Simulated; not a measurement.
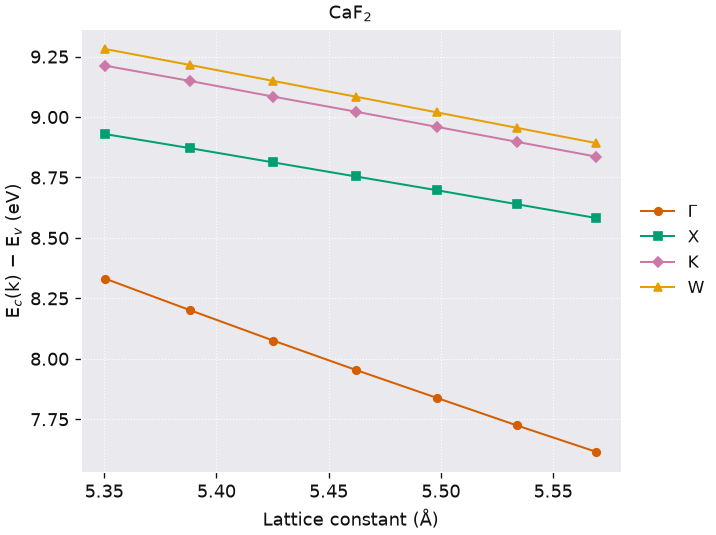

Lowest conduction level at each named k point, counted from the valence-band top at X.

System: fluorite-type CaF2, space group Fm-3m (No. 225), 3 atoms in the primitive cell. The cell is scaled uniformly. r2SCAN, all-electron LAPW, no spin polarisation, no spin-orbit coupling, 8×8×8 k mesh, Fermi-Dirac smearing of 0.05 eV.

**How does each level move from a = 5.350 Å to a = 5.569 Å?**

Γ falls by 0.71 eV, X falls by 0.35 eV, K falls by 0.37 eV and W falls by 0.39 eV.

**Which of these conduction levels is lowest, and does that change?**

The lowest is the one at Γ, over the whole range, so among these points the gap stays indirect.

**What are the deformation potentials dE/d ln V?**

Straight lines against ln V have slopes of −6.0 eV at Γ, −2.9 eV at X, −3.1 eV at K and −3.2 eV at W.

The values:
```
       cell  Γ (eV)  X (eV)  K (eV)  W (eV)  pressure (GPa)
a = 5.350 Å    8.33    8.93    9.21    9.28             4.9
a = 5.388 Å    8.20    8.87    9.15    9.21             2.7
a = 5.425 Å    8.07    8.81    9.08    9.15             0.7
a = 5.462 Å    7.95    8.75    9.02    9.08            −1.1
a = 5.498 Å    7.84    8.70    8.96    9.02            −2.7
a = 5.534 Å    7.72    8.64    8.90    8.95            −4.1
a = 5.569 Å    7.62    8.58    8.84    8.89            −5.4
```

LDA, GGA and most meta-GGA functionals understate gaps.

Timing: 7 timed runs behind this (r2SCAN single point; inputs of 3 atoms) took 4.5 to 7 s of wall time each (median 5.4 s), on 2 threads of AMD EPYC 7R43 (Zen 3). Launch command: `dft run input.yaml --threads 2 --pin off --max-ram 6144MiB --backend cpu --events-out ev --progress --plain --runs-dir out`. The hosts were shared with other jobs. The program was a development build.
